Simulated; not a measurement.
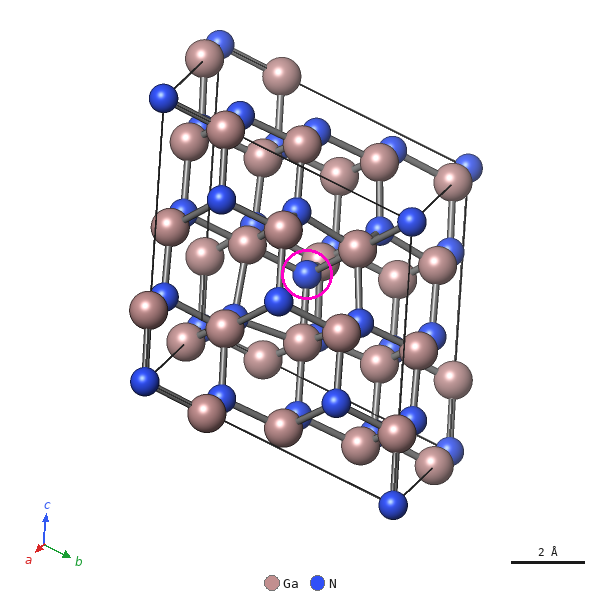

View slightly off an axis, drawn as a ball-and-stick model. The edges of the supercell are marked. The host is GaN, in a cell of 32 sites, and the cell carries a charge of -2. A ring marks the defect's site.

What imperfection does the supercell contain?

Answer. An interstitial nitrogen atom. It is bonded to four Ga in a tetrahedral arrangement at about 1.9 Å.

Method used: DFT PBE, scalar-relativistic, plane waves, PAW. It ran with an energy cutoff of 420 eV, a 2×2×2 sampling of the Brillouin zone, Gaussian smearing of 0.01 eV, collinear spins.

Is there a net moment in the defective cell?

Answer. Yes, a net moment of 1.0 μB per cell in this solution, though bands are partly filled on the k-mesh, so it needn't be a moment of the defect.

The atoms were relaxed in the host's cell with the program, DFT PBE, scalar-relativistic, plane waves, PAW.

The PBE relaxation behind this (33 atoms in its input) took 53 s on 4 threads (processor not recorded). Launch command: `dft run input.yaml --threads 4 --pin off --max-ram 6144MiB --backend cpu --events-out ev --progress --plain --runs-dir out`. The program was a development build.
